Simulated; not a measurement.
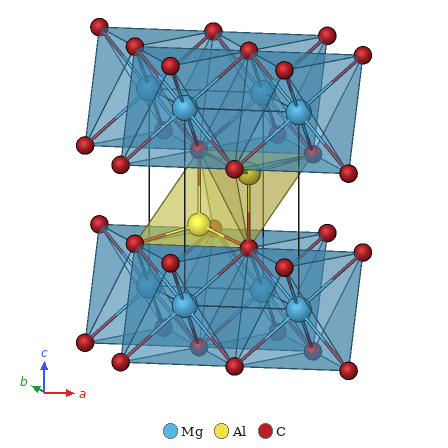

System: MgAl₂C₂, space group P-3m1 (No. 164). The picture shows the conventional cell.

Input file:
```
crystal:
  lattice:
    - [3.3928472935, 0.0, 0.0]
    - [-1.6964236467, 2.9382919473, 0.0]
    - [0.0, 0.0, 5.8289072778]
  atoms:
    - { symbol: Mg, position: [0.0, 0.0, 0.0] }
    - { symbol: Al, position: [0.3333333333, 0.6666666667, 0.3503453373] }
    - { symbol: Al, position: [0.6666666667, 0.3333333333, 0.6496546627] }
    - { symbol: C, position: [0.3333333333, 0.6666666667, 0.7292694765] }
    - { symbol: C, position: [0.6666666667, 0.3333333333, 0.2707305235] }
basis:
  ecutwfc: 420
kpoints:
  mp_grid: { grid: [12, 12, 6] }
hamiltonian:
  xc: pbesol
scf:
  occupations: { method: fixed }
output:
  eigenvalues: true
phonons:
  method: dfpt
  dielectric: true
  rigid_motions: translations
  eigenvectors: true
```

Run as:
```bash
dft run input.yaml --threads 1 --pin off --max-ram 3072MiB --backend cpu --events-out ev --progress --plain --runs-dir out
```

Computed with an electronic-structure code: optical phonons of an insulator on the approach to the zone centre along x, y and z with the field of polar modes, imaginary frequencies are negative, field response on a mesh refined by the program; plane waves with PAW datasets. Level: PBEsol, no spin polarisation.

```json
{"setting": "wave cutoff", "value": "420 eV"}
{"setting": "k mesh", "value": "12×12×6"}
{"setting": "occupations", "value": "fixed"}
{"setting": "volume relative to the relaxed cell", "value": "1.02"}
```

Describe the result: the polar optical modes, transverse and longitudinal, for each direction of approach to the zone centre.

Along x the polar lines lie at 206.8, 243.0, 268.4, 475.4, 634.5, 800.7 cm⁻¹; along y the polar lines lie at 206.8, 243.0, 268.4, 475.4, 634.5, 800.7 cm⁻¹; along z the polar lines lie at 206.8, 410.7, 605.1, 634.5 cm⁻¹ (lines above 2 % of the strongest).

| at | frequency (cm⁻¹) | degeneracy | dipole strength ((D/Å)²/amu) |
| --- | --- | --- | --- |
| x | 206.8 | 1 | 5.74 |
| x | 243.0 | 1 | 2.04 |
| x | 268.4 | 1 | 45.7 |
| x | 296.9 | 2 | 0 |
| x | 370.6 | 1 | 0 |
| x | 475.4 | 1 | 12.9 |
| x | 553.3 | 1 | 0 |
| x | 629.5 | 2 | 0 |
| x | 634.5 | 1 | 48.3 |
| x | 800.7 | 1 | 52 |
| y | 206.8 | 1 | 5.74 |
| y | 243.0 | 1 | 2.04 |
| y | 268.4 | 1 | 45.7 |
| y | 296.9 | 2 | 0 |
| y | 370.6 | 1 | 0 |
| y | 475.4 | 1 | 12.9 |
| y | 553.3 | 1 | 0 |
| y | 629.5 | 2 | 0 |
| y | 634.5 | 1 | 48.3 |
| y | 800.7 | 1 | 52 |
| z | 206.8 | 2 | 11.5 |
| z | 296.9 | 2 | 0 |
| z | 370.6 | 1 | 0 |
| z | 410.7 | 1 | 6.94 |
| z | 553.3 | 1 | 0 |
| z | 605.1 | 1 | 51.7 |
| z | 629.5 | 2 | 0 |
| z | 634.5 | 2 | 96.6 |

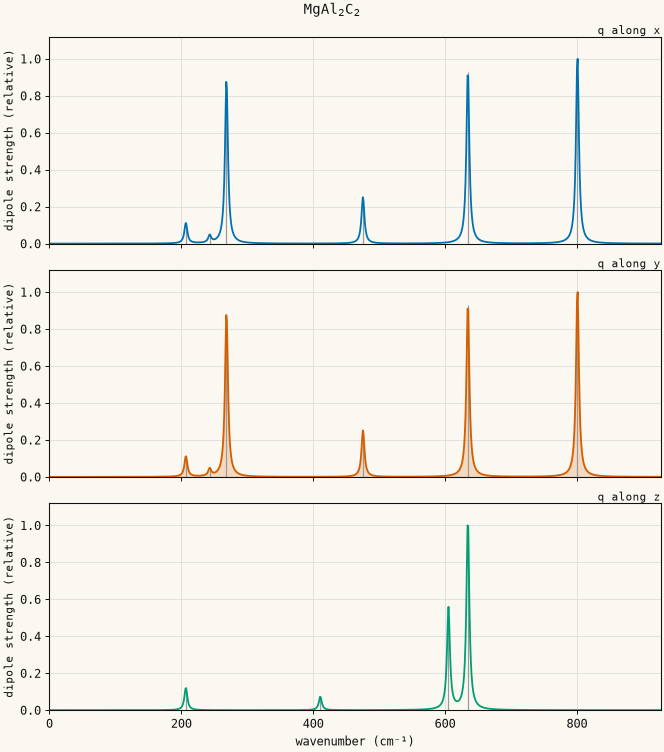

Lines are broadened by Lorentzians of 5.3 cm⁻¹ full width; each panel is scaled to its strongest line.

Time and hardware: the PBEsol phonon run behind this took 5.5 min (wall time) on one thread of Arm Neoverse V1, with a peak memory of 1.4 GiB. The host was shared, so the time is rough. The program was a development build.
